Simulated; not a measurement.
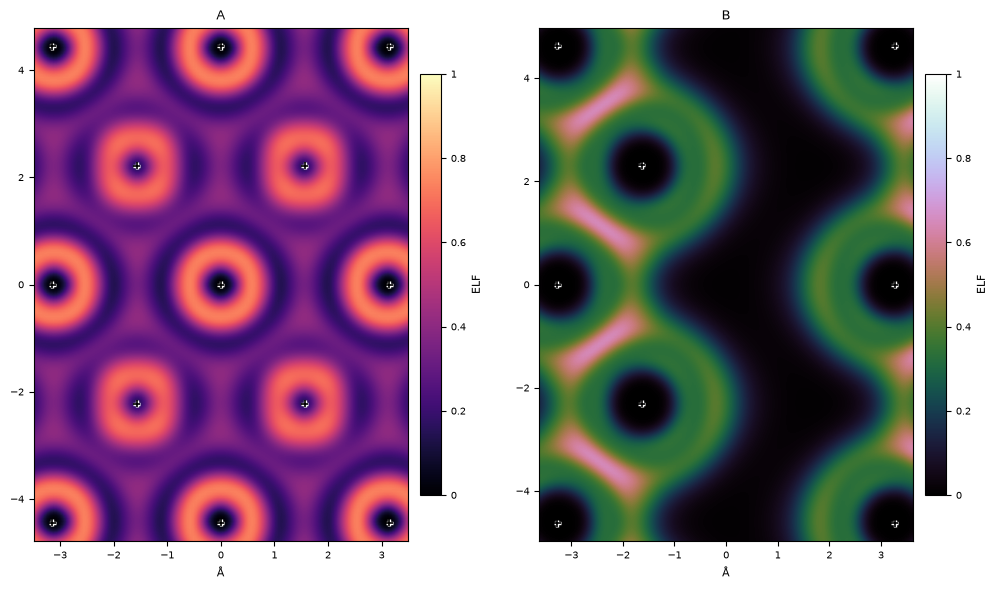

The electron localisation function of 2 systems, each on a plane through atoms (crosses mark nuclei in the plane).

Method: DFT PBEsol, scalar-relativistic, plane waves, PAW.

System 1: Sn, the (110) plane of the conventional cell. Space group Fd-3m.

```cif
data_structure
_symmetry_space_group_name_H-M 'P 1'
_symmetry_Int_Tables_number 1
_cell_length_a 6.5416
_cell_length_b 6.5416
_cell_length_c 6.5416
_cell_angle_alpha 90.000
_cell_angle_beta 90.000
_cell_angle_gamma 90.000
_cell_volume 279.93
loop_
_atom_site_label
_atom_site_type_symbol
_atom_site_fract_x
_atom_site_fract_y
_atom_site_fract_z
_atom_site_occupancy
Sn1 Sn 0.25000 0.75000 0.75000 1
Sn2 Sn 0.75000 0.25000 0.75000 1
Sn3 Sn 0.75000 0.75000 0.25000 1
Sn4 Sn 0.25000 0.25000 0.25000 1
Sn5 Sn 0.00000 0.50000 0.50000 1
Sn6 Sn 0.50000 0.00000 0.50000 1
Sn7 Sn 0.50000 0.50000 0.00000 1
Sn8 Sn 0.00000 0.00000 0.00000 1
```

System 2: TaRu, the (110) plane of the calculation cell. Space group Pm-3m; computed without spin polarisation.

```xyz
4
Lattice="3.1398 0.0000 0.0000 0.0000 3.1398 0.0000 0.0000 0.0000 6.2796" Properties=species:S:1:pos:R:3 pbc="T T T"
Ta    1.5699    1.5699    1.5699
Ta    1.5699    1.5699    4.7097
Ru    0.0000    0.0000    0.0000
Ru    0.0000    0.0000    3.1398
```

Match each panel to its system.

Answer. Panel A is system 2, TaRu: the plane holds Ta and Ru. Ta–Ru (2.72 Å): the ELF is about 0.30 at the midpoint; no localised pair shows between them. Panel B is system 1, Sn: the plane holds Sn. Sn–Sn (2.83 Å): the ELF peaks at about 0.65 between the atoms.

Wall time of the runs: PBEsol single point (4 atoms), 2.3 s on 2 threads of AMD EPYC 9R45 (Zen 5); PBEsol cell relaxation (2 atoms), 22 s on one thread of Intel Xeon Platinum 8375C (Ice Lake). Launch command of the longer: `dft run input.yaml --threads 1 --pin off --max-ram 2560MiB --backend cpu --events-out ev --progress --plain --runs-dir out`. This isn't a like-for-like benchmark. The hosts were shared with other jobs. The program was a development build.
